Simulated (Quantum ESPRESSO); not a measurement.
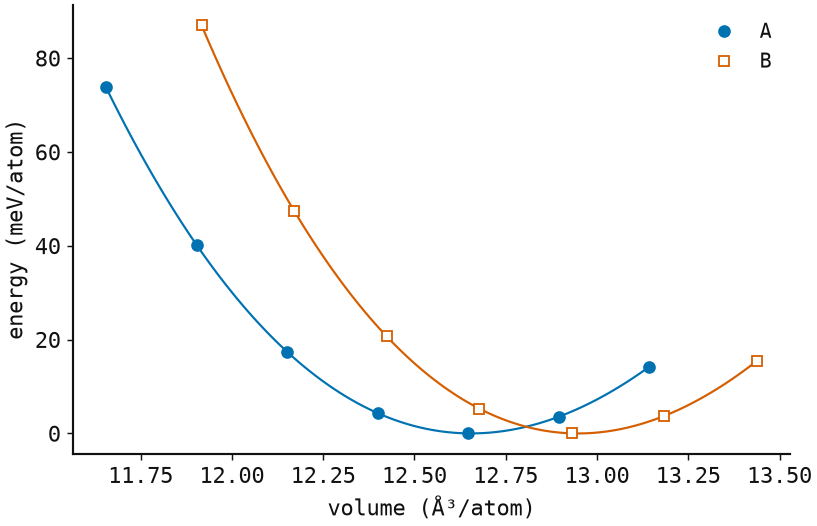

The figure compares two calculations of the energy against volume, each curve from its own zero. The first is for SiRu, space group Pm-3m (No. 221).

The cell holds 2 atoms.

Computed with Quantum ESPRESSO 7.5: plane-wave DFT, no spin polarisation; energies at scaled volumes of the given cell, shape and fractions fixed, counted from the fit's minimum, third-order Birch-Murnaghan fit. Level: PBE.

k mesh 9×9×9; occupations Fermi–Dirac; smearing width 0.05 eV; potentials SSSP 1.3 efficiency PBE; wave cutoff 816.3 eV; density cutoff 5987 eV.

In the second, Ru is replaced by Os on all its sites, which gives SiOs in the same structure. The second calculation uses wave cutoff 748.313 eV.

Which of A and B is the second calculation, and what did the change do?

Answer. B. The equilibrium volume rises from 12.65 to 12.95 Å³/atom (+2.4 %) and the bulk modulus rises from 259 to 288 GPa (+11 %).

V0 and the bulk modulus come from third-order Birch–Murnaghan fits.

Time and hardware: of two timed runs behind this (PBE equation of state; inputs of 2 atoms), the shorter took 97 s of wall time and the longer 3.3 min, on one thread of Arm Neoverse V1 or Intel Xeon Platinum 8375C (Ice Lake). Launch command: `OMP_NUM_THREADS=1 pw.x -in pw.in > pw.out`. The hosts were shared, so the times are rough.
